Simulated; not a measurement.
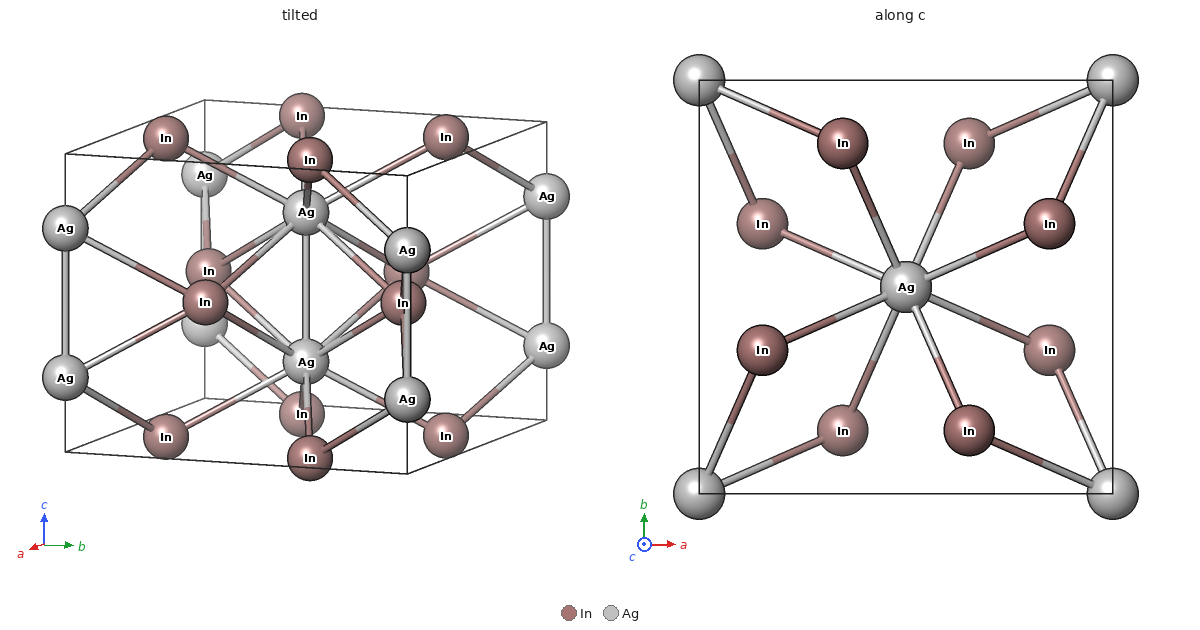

This ball-and-stick model is shown slightly off an axis and along the c axis. The conventional unit cell is drawn as a box.

Chemical formula In$_{2}$Ag. The atoms follow space group I4/mcm (No. 140); the Bravais lattice is body-centred tetragonal. It has 12 atoms to the cell (8 In, 4 Ag). Counting contacts within bonding distance, the coordination numbers are In 5 and Ag 10. Some metal-metal contacts may not be counted.

The structure comes from a structure as deposited in the Crystallography Open Database. It was relaxed with the program, DFT r2SCAN, scalar-relativistic, plane waves, PAW under a constraint or pressure on the cell, so some stress remains.

At this level of theory the run's own cell isn't at rest (compressed, at 50 GPa), so its distances can differ from those at equilibrium, the more so the softer the solid.

Cost: the run behind this (6 atoms in its input) took 6.1 min of wall time on one thread of Arm Neoverse V2, with a peak memory of 1 GiB. The host was shared, and the program was a development build.
